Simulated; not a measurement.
The structure in question:

```
Hg Te
1.0
     4.25557    0.00000    0.00000
     0.00000    4.25557    0.00000
     0.00000    0.00000    5.84300
Hg Te
2 2
Direct
  0.00000 0.00000 0.00000
  0.50000 0.50000 0.50000
  0.00000 0.00000 0.50000
  0.50000 0.50000 0.00000
```

> Before looking at a picture, describe the arrangement of atoms.

The solid is HgTe. The symmetry is that of I4/mmm (No. 139), on a body-centred tetragonal lattice. Atoms per cell: 4 (2 Hg, 2 Te). Hg is linked to six Te in an octahedral arrangement at 2.92 to 3.01 Å. Each Te is bonded to six Hg in an octahedral arrangement at 2.92 to 3.01 Å. The bonds build a three-dimensional framework.

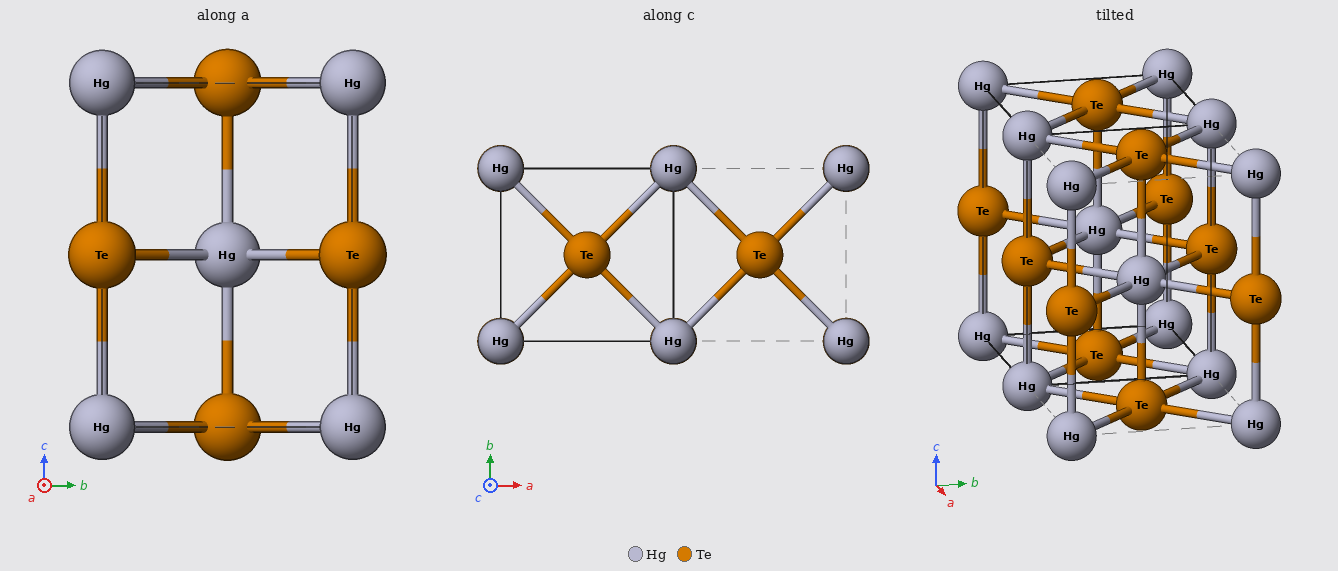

Crystal structure, ball-and-stick style, seen along the a axis, along the c axis and slightly off an axis. A block of 2×1×1 cells is shown, with one conventional unit cell in solid outline. Colours: mercury light grey, tellurium orange.

The cell started as a structure as deposited in the Crystallography Open Database. The cell was then strained or its atoms displaced on purpose. It was run through an electronic-structure code as a DFT input.

At this level of theory the cell isn't at rest (compressed, at 5 GPa), so its distances can differ from those at equilibrium, the more so the softer the solid.

Run time: the run behind this (2 atoms in its input) needed 11 s of wall time on one thread of Arm Neoverse V2, with a peak memory of 0.55 GiB. The command was `dft run input.yaml --threads 1 --pin off --max-ram 3072MiB --backend cpu --events-out ev --progress --plain --runs-dir out`. The host was shared with other jobs. The program was a development build.
